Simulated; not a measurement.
```
P
1.0
     0.00000    0.00000    7.40000
     0.00000    9.20000    0.00000
   -18.65000    0.00000    0.00000
P
8
Direct
  0.00000 0.25000 0.86997
  0.00000 0.25000 0.37668
  0.00000 0.75000 0.13003
  0.00000 0.75000 0.62332
  0.62500 0.25000 0.13003
  0.62500 0.25000 0.62332
  0.37500 0.75000 0.86997
  0.37500 0.75000 0.37668
```

Space group P2₁/m; a cell that goes back to a database of computed crystals (as listed there, or changed since), not necessarily the ambient phase; spin-polarised.

All numbers below come from DFT PBEsol, scalar-relativistic, plane waves, PAW.

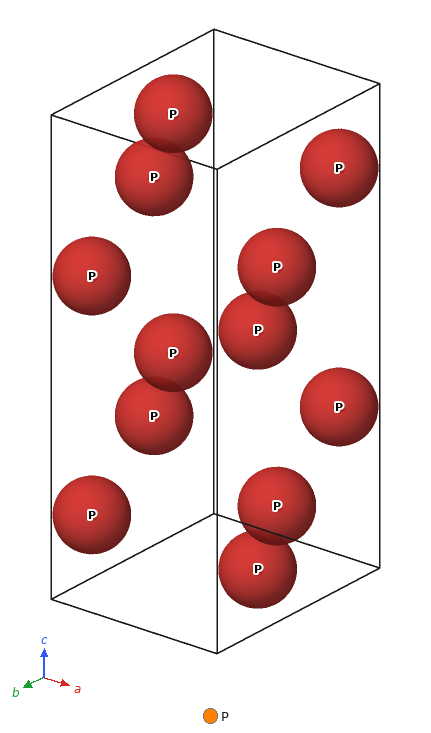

P. Isosurfaces of the spin density (up minus down) at +0.08 (red) and −0.08 e/Å³ (blue), seen at an oblique angle.

In a PAW calculation such maps are meaningful between the atoms, not at the nuclei.

Question: Which atoms carry the moments, and with what signs?

Answer: The largest spin moments sit on P: +2.9 μB (×8) in one cell of 8 atoms: parallel moments (a ferromagnetic arrangement) in this solution. The cell of the calculation (8 atoms) carries 24.0 μB of net spin moment. Only one sign reaches the isovalue.

The PBEsol single point behind this (8 atoms in its input) took 35 s of wall time on 2 threads of Intel Xeon 6975P-C (Granite Rapids), with a peak memory of 1.9 GiB. Command: `dft run input.yaml --threads 2 --pin off --max-ram 5120MiB --backend cpu --events-out ev --progress --plain --runs-dir out`. The host was shared, and the program was a development build.
